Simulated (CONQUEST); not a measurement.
**A series of single points on ZrO2**

System: ZrO2 (P4₂/nmc, 6 atoms in the cell).
Method: Kohn-Sham DFT of a periodic cell, PBE, PseudoDojo NC PBE, no spin polarisation (CONQUEST 1.3).

The 7 runs differ only in the geometry, by an even scaling of the cell at fixed fractional positions. The structure derives from an entry of the Crystallography Open Database.

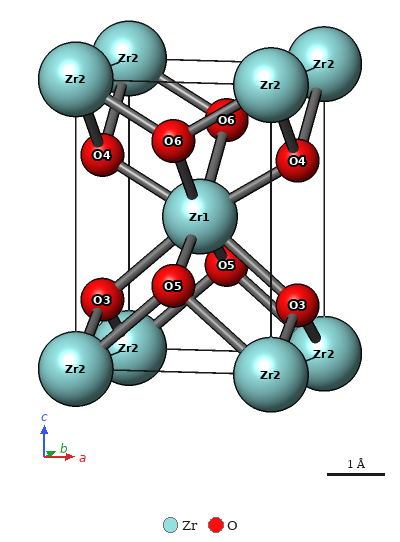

Figure 1. The structure of run 4 (ball-and-stick view of the cell of the calculation, seen slightly off an axis; atoms are numbered from 1 in the order of the input).

## Input of run 4
```
IO.Title ZrO2
IO.Coordinates coords.dat
IO.FractionalAtomicCoords T
IO.Iprint 2
IO.Iprint_init 1
General.NumberOfSpecies 2
General.PseudopotentialType hamann
AtomMove.TypeOfRun static
AtomMove.FullStress T
Grid.PointsAlongX 40
Grid.PointsAlongY 40
Grid.PointsAlongZ 60
DM.SolutionMethod diagon
Diag.MPMesh T
Diag.GammaCentred T
Diag.MPMeshX 7
Diag.MPMeshY 7
Diag.MPMeshZ 5
Diag.kT 0.00183747
minE.SCTolerance 1e-6
SC.MaxIters 100
IO.AtomChargeOutput T
%block ChemicalSpeciesLabel
1 91.220 Zr
2 16.000 O
%endblock
```

Command:
```bash
OMP_NUM_THREADS=1 Conquest
```

Lattice vectors (Å) and fractional positions of run 4:
```
   3.596100    0.000000    0.000000
   0.000000    3.596100    0.000000
   0.000000    0.000000    5.177000
Zr  0.500000  0.500000  0.500000
Zr  0.000000  0.000000  0.000000
O   0.000000  0.500000  0.203000
O   0.000000  0.500000  0.703000
O   0.500000  0.000000  0.297000
O   0.500000  0.000000  0.797000
```

Run 2 has the same physical settings and fractional positions; its lattice vectors (Å) are:
```
   3.547498    0.000000    0.000000
   0.000000    3.547498    0.000000
   0.000000    0.000000    5.107032
```

## Results, with one run withheld

```tsv
run	volume per atom (Å³)	free energy per atom, from the lowest run given (meV)	pressure (GPa)	gap on the mesh (eV)
1	10.489	73.14	26.08	3.99
2	10.712	?	?	?
3	10.935	19.78	12.45	3.87
4	11.158	6.28	7.37	3.80
5	11.381	0.00	1.90	3.72
6	11.604	0.96	−3.24	3.64
7	11.828	8.27	−7.25	3.57
```

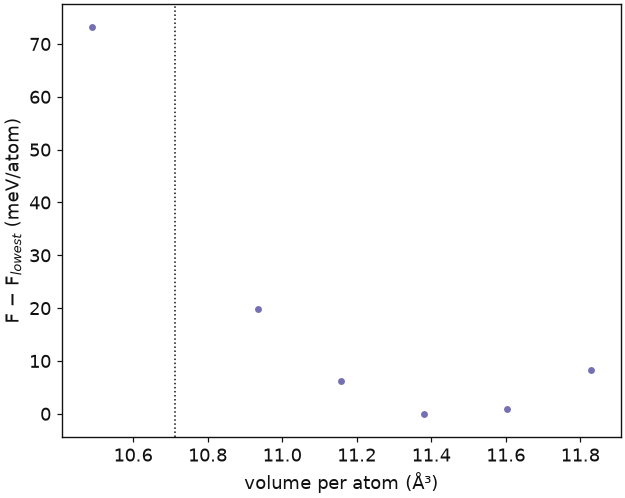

Figure 2. Free energy per atom of the runs given; the dotted line marks run 2.

Fit the runs given and predict run 2.

A cubic polynomial in V^(−2/3) (the Birch–Murnaghan form), fitted to the 6 runs given, misses them by at most 0.13 meV per atom. With x = V^(−2/3) − 0.19955 Å⁻², it reads F = 3.7871 + 2927.1 x + 5.1334e+05 x² − 4.516e+05 x³ (meV per atom). At run 2 it gives 41.91 meV per atom, and the run itself gives 41.60. The slope of the fit gives a pressure −dF/dV of 19.04 GPa there, and the run prints 18.99 GPa. The fit has its minimum at 11.462 Å³ per atom, where V d²F/dV² gives 249 GPa. Cell shape and fractional positions are held, so this is the stiffness under even scaling; the relaxed bulk modulus wasn't computed. The gap on the mesh goes, without turning, from 3.99 eV in run 1 to 3.57 eV in run 7; run 2 has 3.93 eV. These are gaps of this functional on this mesh, which can miss the band edges; they aren't the measured gap.

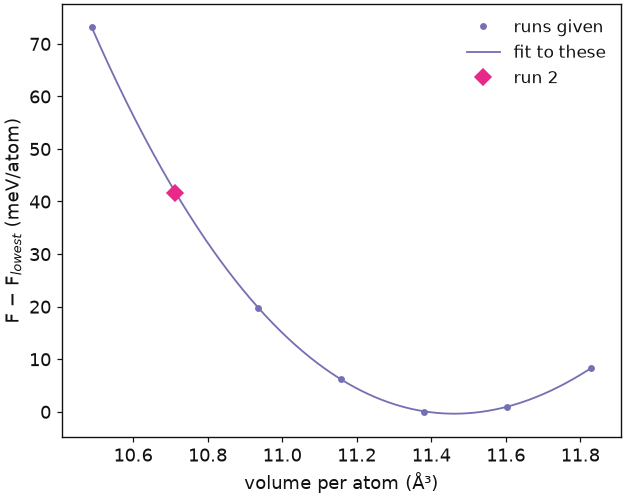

Figure 3. The fit and the withheld run.

## Some lines of the output (run 2)
```
[...]
      Using Fermi-Dirac smearing
          DFT Total Energy                 :      -167.220600515988394 Ha
          DFT Total Energy                 :      -167.531927732360771 Ha
          DFT Total Energy                 :      -167.722237891997452 Ha
          DFT Total Energy                 :      -167.715754322784107 Ha
          DFT Total Energy                 :      -167.722839846796887 Ha
          DFT Total Energy                 :      -167.723012437290635 Ha
          DFT Total Energy                 :      -167.723012671209517 Ha
      |* DFT total energy        =      -167.723012671209517 Ha
    force: Average pressure:     18.99342399 GPa
```

Notes: Points of doubt noted for this run: small atomic basis. With a small basis of atomic orbitals these values can differ much from converged plane-wave results.

Timing: 7 timed runs behind this (PBE equation of state) took 71 to 80 s of wall time each (median 74 s), on one thread of Intel Xeon Platinum 8488C (Sapphire Rapids). The hosts were shared with other jobs.
